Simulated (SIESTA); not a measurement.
## A series of single points on CuPd

System: CuPd (R-3m, 2 atoms in the cell).
Method: Kohn-Sham DFT of a periodic cell, PBEsol, PseudoDojo 0.4 standard, converted to PSML, no spin polarisation (SIESTA 5.4.2).

The 7 runs differ only in the geometry, by an even scaling of the cell at fixed fractional positions. The structure derives from a Materials Project entry.

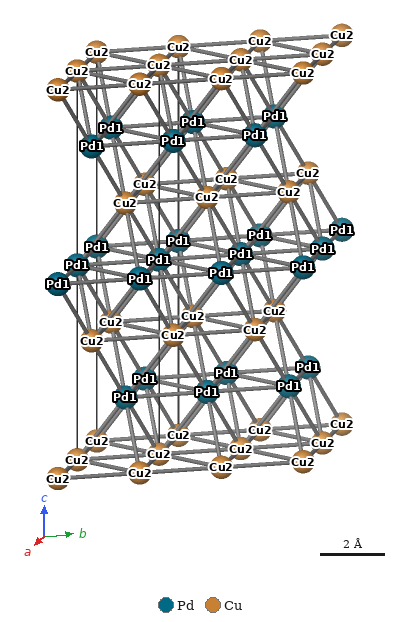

Figure 1. The structure of run 4 (ball-and-stick view of the cell 3 times as large as that of the calculation, set on its symmetry axes, repeated 2 × 3 × 1, seen slightly off an axis; atoms are numbered from 1 in the order of the input). An atom can appear more than once, as a periodic image.

**Input of run 4**
```
SystemName                      CuPd
SystemLabel                     CuPd
NumberOfSpecies                 2
NumberOfAtoms                   2
%block ChemicalSpeciesLabel
  1  46 Pd
  2  29 Cu
%endblock ChemicalSpeciesLabel

LatticeConstant                 1.0 Ang
%block LatticeVectors
     1.3545766024     0.7820651660     4.2189548006
    -1.3545766024     0.7820651660     4.2189548006
     0.0000000000    -1.5641303321     4.2189548006
%endblock LatticeVectors
AtomicCoordinatesFormat         Fractional
%block AtomicCoordinatesAndAtomicSpecies
     0.5000000000     0.5000000000     0.5000000000  1  Pd
     0.0000000000     0.0000000000     0.0000000000  2  Cu
%endblock AtomicCoordinatesAndAtomicSpecies

%block kgrid.MonkhorstPack
   11   0   0  0.0
    0  11   0  0.0
    0   0  11  0.0
%endblock kgrid.MonkhorstPack
XC.Functional                   GGA
XC.Authors                      PBEsol
PAO.BasisSize                   DZP
PAO.EnergyShift                 0.003 Ry
Mesh.Cutoff                     800 Ry
OccupationFunction              FD
ElectronicTemperature           0.05 eV
MaxSCFIterations                120
SCF.MustConverge                false
SCF.Mixer.Method                Pulay
SCF.Mixer.Weight                0.25
SCF.Mixer.History               8
SCF.DM.Tolerance                5.0e-05
SCF.H.Tolerance                 1.0e-03 eV
WriteForces                     true
Charge.Mulliken                 end
Charge.Hirshfeld                end
Charge.Voronoi                  end
SaveRho                         true
SaveElectrostaticPotential      true
%block PAO.Basis
  Pd 5
  n=4 0 2
    2.827 0.000
  n=5 0 2
    8.651 0.000
  n=4 1 2
    3.241 0.000
  n=5 1 1
    8.651
  n=4 2 2
    5.842 0.000
  Cu 5
  n=3 0 2
    2.374 0.000
  n=4 0 2
    7.224 0.000
  n=3 1 2
    2.662 0.000
  n=4 1 1
    7.224
  n=3 2 2
    4.908 0.000
%endblock PAO.Basis
```

Command:
```bash
siesta < CuPd.fdf > CuPd.out 2>&1
```

Lattice vectors (Å) and fractional positions of run 4:
```
   1.354577    0.782065    4.218955
  -1.354577    0.782065    4.218955
   0.000000   -1.564130    4.218955
Pd  0.500000  0.500000  0.500000
Cu  0.000000  0.000000  0.000000
```

Run 5 has the same physical settings and fractional positions; its lattice vectors (Å) are:
```
   1.363548    0.787245    4.246896
  -1.363548    0.787245    4.246896
   0.000000   -1.574489    4.246896
```

**Results, with one run withheld**

```tsv
run	volume per atom (Å³)	free energy per atom, from the lowest run given (meV)	pressure (GPa)
1	12.604	14.83	8.86
2	12.872	3.73	4.44
3	13.140	0.00	0.08
4	13.408	3.00	−3.50
5	13.676	?	?
6	13.945	24.67	−9.28
7	14.213	42.39	−11.80
```

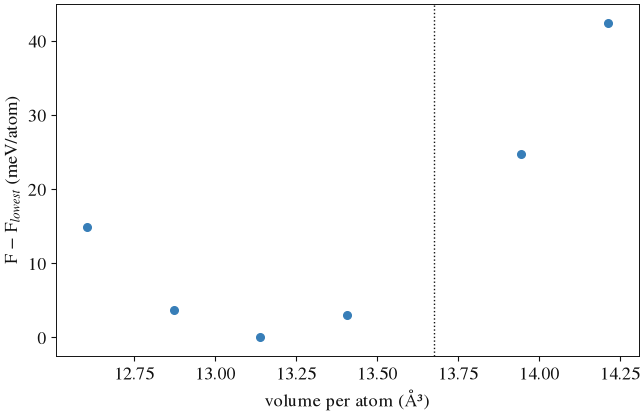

Figure 2. Free energy per atom of the runs given; the dotted line marks run 5.

Estimate the energy of run 5 from the others.

A cubic polynomial in V^(−2/3) (the Birch–Murnaghan form), fitted to the 6 runs given, misses them by at most 0.11 meV per atom. With x = V^(−2/3) − 0.17775 Å⁻², it reads F = 1.6762 − 1847.1 x + 5.2634e+05 x² + 2.6865e+06 x³ (meV per atom). At run 5 it gives 11.34 meV per atom, and the run itself gives 11.50. The slope of the fit gives a pressure −dF/dV of −6.58 GPa there, and the run prints −6.43 GPa. The two needn't agree exactly: the fit is approximate, and the printed stress carries an error of its own. The fit has its minimum at 13.151 Å³ per atom, where V d²F/dV² gives 188 GPa. Cell shape and fractional positions are held, so this is the stiffness under even scaling; the relaxed bulk modulus wasn't computed.

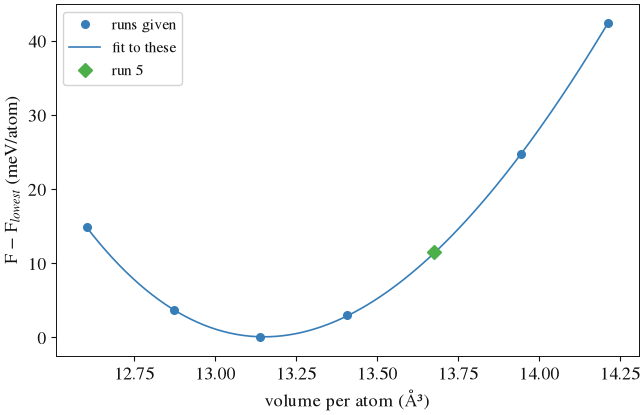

Figure 3. The fit and the withheld run.

**Some lines of the output (run 5)**
```
[...]
outcell: Cell volume (Ang**3)        :     27.3529
stepf: Fermi-Dirac step function
siesta: Etot    =     -8746.416132
siesta: FreeEng =     -8746.435348
        iscf     Eharris(eV)        E_KS(eV)     FreeEng(eV)     dDmax    Ef(eV) dHmax(eV)
siesta: E_KS(eV) =            -8824.5165
siesta: E_KS - E_eggbox =     -8824.5165
siesta: Etot    =     -8824.516455
siesta: FreeEng =     -8824.523247
siesta:         Fermi =      -5.370376
siesta: Cell volume =         27.352864 Ang**3
    Orbital volume contribution        =           2.217956 eV
```

Notes: Points of doubt noted for this run: mulliken charges of long orbitals. With a small basis of atomic orbitals these values can differ much from converged plane-wave results.

Run times: 7 timed runs behind this (PBEsol single point; inputs of 2 atoms) needed 6.9 to 8.4 min of wall time each (median 7.6 min), on one thread of Arm Neoverse N1. Launch command of the longest: `siesta CuPd.fdf > CuPd.out 2>&1`. The hosts were shared with other jobs, which can slow a run.
